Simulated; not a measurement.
Input file:

```
crystal:
  lattice:
    - [3.1841260822, 0.0, 0.0]
    - [-1.5920630411, 2.757534076, 0.0]
    - [0.0, 0.0, 17.33459995]
  atoms:
    - { symbol: Mo, position: [0.0, 0.0, 0.0] }
    - { symbol: S, position: [0.33333333, 0.66666667, 0.08949298] }
    - { symbol: S, position: [0.33333333, 0.66666667, 0.91050702] }
basis:
  ecutwfc: 420
kpoints:
  mp_grid: { grid: [12, 12, 2] }
hamiltonian:
  xc: pbesol
scf:
  occupations: { method: gaussian, width: 0.02 }
output:
  forces: true
  stress: true
  eigenvalues: true
  write_density: true
  write_potential: true
  elf: true
  volumetric_format: npy
relax:
  adjacent_minimum: "off"
  f_tol: 0.005
  max_steps: 80
  cell: { stress_tol: 0.05 }
```

Command:

```sh
dft run input.yaml --threads 1 --pin off --max-ram 2560MiB --backend cpu --events-out ev --progress --plain --runs-dir out
```

Below, planes, directions and counts refer to the conventional cell (a = 3.14 Å, b = 3.14 Å, c = 17.34 Å, α = 90.00°, β = 90.00°, γ = 120.00°).

The fields are those of the relaxed geometry.

Space group P-6m2; a cell that goes back to a database of computed crystals (as listed there, or changed since), not necessarily the ambient phase; computed without spin polarisation.

All numbers below come from DFT PBEsol, scalar-relativistic, plane waves, PAW.

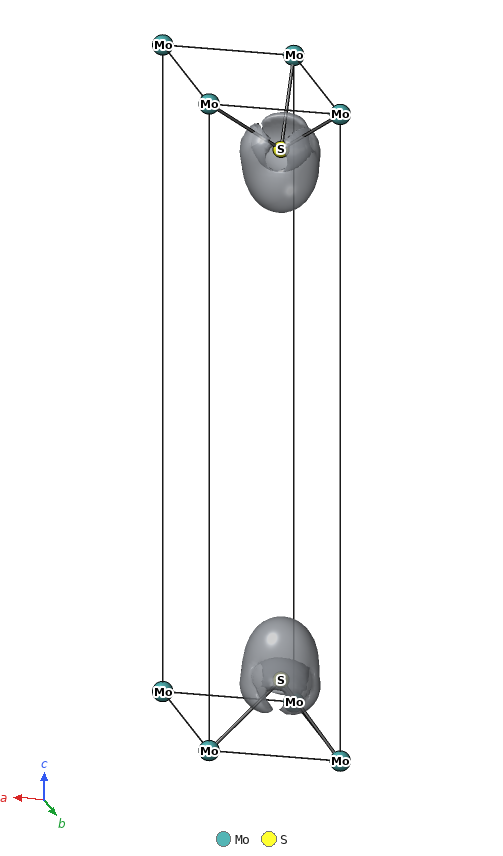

MoS₂. Isosurface of the ELF at 0.8 (grey), seen at an oblique angle. Only the valence region is drawn (cores and ρ < 0.01 e/Å³ removed). Sticks mark near contacts.

### Where are the electrons localised?

At this value the surface marks out two regions wrapped around S (the valence shell of each), counted in one cell of 3 atoms. Any copies at cell faces, edges or corners count once. Profiles from the grid: Mo–S (2.39 Å): the ELF peaks at about 0.85 in the valence shell of S, 0.8 Å from its nucleus, and is about 0.45 at the midpoint.

Timing: a run of the PBEsol cell relaxation behind this (3 atoms in its input) took 41 s of wall time on one thread of AMD EPYC 7R43 (Zen 3), with a peak memory of 0.47 GiB. The host was shared, and the program was a development build.
